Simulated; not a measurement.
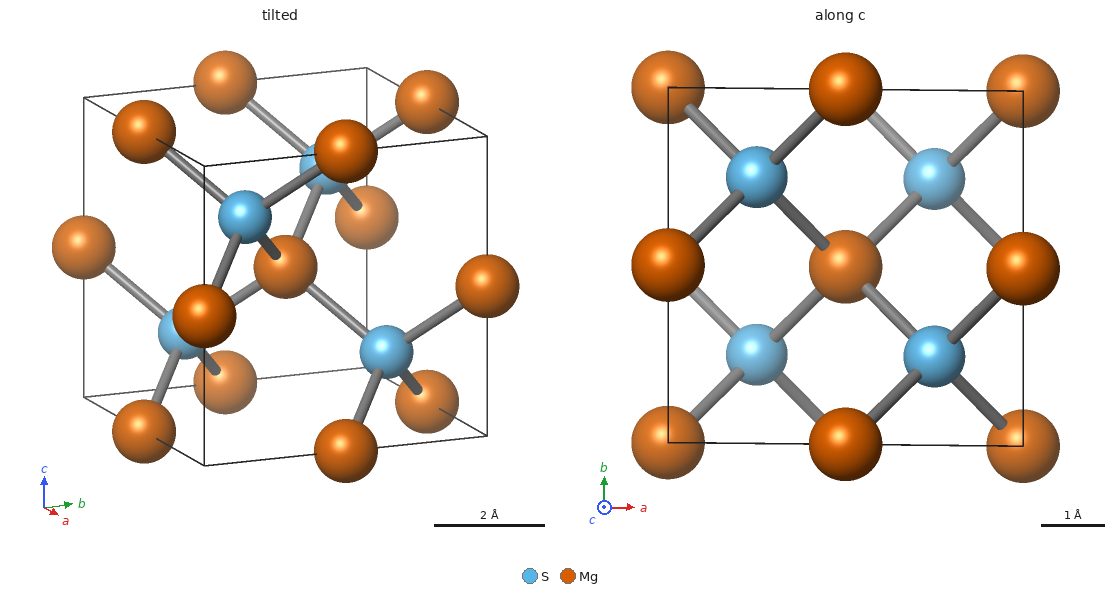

View slightly off an axis and along the c axis, drawn as a ball-and-stick model. One drawn cell (a repeat of the simulation cell) is outlined, and atoms on its boundary appear in each equivalent place.

MgS, a = 5.662 Å, b = 5.662 Å, c = 5.662 Å, α = 90.00°, β = 90.00°, γ = 90.59°. Strictly the space group is Imm2 (No. 44, within 0.01 Å). It is a distorted form of a face-centred cubic structure, space group F-43m (No. 216) within 0.25 Å: zinc blende (sphalerite type). It goes back to a structure listed in the Materials Project. The cell was then strained or its atoms displaced on purpose. The program was used for an electronic-structure calculation on it.

This one geometry was computed with an electronic-structure code (DFT, plane waves, PAW) at three levels of theory: PBE, HSE06 and r2SCAN. It was relaxed with r2SCAN and then strained.

Question: How does the band gap change with the level of theory?

Answer: PBE: a gap of 3.44 eV, direct; r2SCAN: a gap of 4.11 eV, direct; HSE06: a gap of 4.50 eV, direct.

Question: Collect the results in a table.

Answer:
| level | cutoff (eV) | k-mesh of the run's cell | gap (eV) | pressure (GPa) |
| --- | --- | --- | --- | --- |
| PBE | 420 | 8×8×8 | 3.44 | 1.1 |
| HSE06 | 420 | 6×6×6 | 4.50 | 0.0 |
| r2SCAN | 500 | 8×8×8 | 4.11 | 0.0 |

Gaps are taken on the k-mesh, the band path or extra points of each run.

Wall times with 2 atoms in the input: PBE single point, 1.3 s; r2SCAN single point, 2.8 s; HSE06 single point, 20 s. They ran on 4 threads of Arm Neoverse V2. Launch command: `dft run input.yaml --threads 4 --pin off --max-ram 4608MiB --backend cpu --events-out ev --progress --plain --runs-dir out`. This isn't a like-for-like benchmark. The hosts were shared, and the program was a development build.
